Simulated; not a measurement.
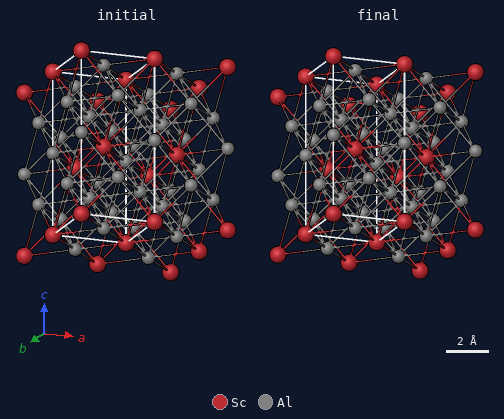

The structure of crystalline ScAl$_{3}$ (set up in I4/mmm) before (left) and after (right) a relaxation, at one scale.

A ball-and-stick model of the conventional cell (2 times the calculation's cell), repeated 2 × 2 × 1 with one cell outlined, seen from a free direction. Lengths and directions refer to the drawn axes.

Case: relaxed at 35 GPa.

These are results of DFT LDA, scalar-relativistic, plane waves, PAW, not measurements. Settings: plane-wave cutoff 420 eV; k-point mesh 16 × 16 × 16; occupations fermi dirac; smearing width 0.15 eV; target pressure 35 GPa; no spin polarisation; cell and atoms relaxed; force threshold 0.001 eV/Å; at most 60 steps.

What changed between the two?

The run was cut off at its time limit before it had confirmed the relaxation, so the last structure need not be the relaxed one. Over 5 accepted moves (6 points after the start) the energy rises by 0.832 eV per cell of the calculation. With the target pressure of 35 GPa, the enthalpy E + pV changes by −0.291 eV per cell of the calculation. All forces vanish by symmetry, so only the cell relaxes. The pressure goes from 18.00 to 35.00 GPa. The SCF was repeated once at an unchanged geometry on a basis and grid sized afresh for the cell, which shifted the energy by 1.1 meV per cell of the calculation at most. The atoms keep their places relative to the cell (all moves are under 0.005 Å). The volume changes by −8.8 %, with a = b 3.775 → 3.669 Å (−2.8 %), c 8.201 → 7.921 Å (−3.4 %). Some distances before and after: Al–Al 2.787 → 2.699 Å, Al–Sc 2.787 → 2.699 Å, Al–Sc 2.670 → 2.594 Å, Al–Al 2.670 → 2.594 Å. The space group stays I4/mmm (No. 139).

The LDA cell relaxation behind this (4 atoms in its input) was stopped at its time limit after 4.2 min of wall time on one thread of Intel Xeon at 2.5 GHz (Skylake/Cascade Lake), with a peak memory of 0.66 GiB. Command: `dft run input.yaml --threads 1 --pin off --max-ram 3072MiB --backend cpu --events-out ev --progress --plain --runs-dir out`. The host was shared with other jobs. The program was a development build.
